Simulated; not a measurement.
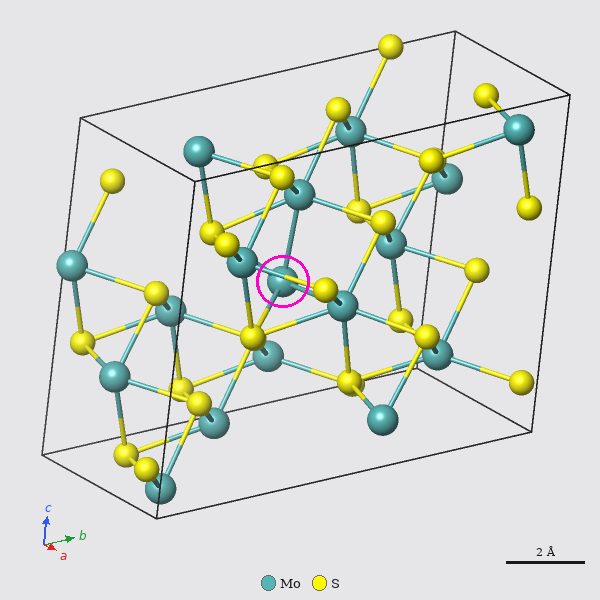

A ball-and-stick picture of a crystal structure, seen slightly off an axis. The lines enclose the supercell; boundary atoms appear with their images. The host is MoS$_{2}$, in a cell of 39 sites, and the cell carries a charge of +1. A ring marks the defect's site.

### Which defect is modelled here, and what are its neighbours?

Molybdenum on a sulfur site (an antisite). It is bonded to two Mo and two S (about 2.6 Å to Mo, 2.5 Å to S). Some metal-metal contacts may not be counted.

Electronic-structure method: unnamed code, DFT PBE, scalar-relativistic, plane waves, PAW. Parameters: a cutoff energy of 420 eV, Brillouin-zone sampling on a 2×2×2 mesh, Gaussian smearing of 0.01 eV, collinear spins.

### Is a magnetic moment found?

Yes, a net moment of 1.0 μB per cell in this solution.

The atoms were relaxed in the host's cell with DFT PBE, scalar-relativistic, plane waves, PAW.

Time and hardware: the PBE relaxation behind this (39 atoms in its input) took 2.8 min of wall time on 4 threads of Arm Neoverse V2, with a peak memory of 3.8 GiB. The machine was shared with other jobs. The program was a development build.
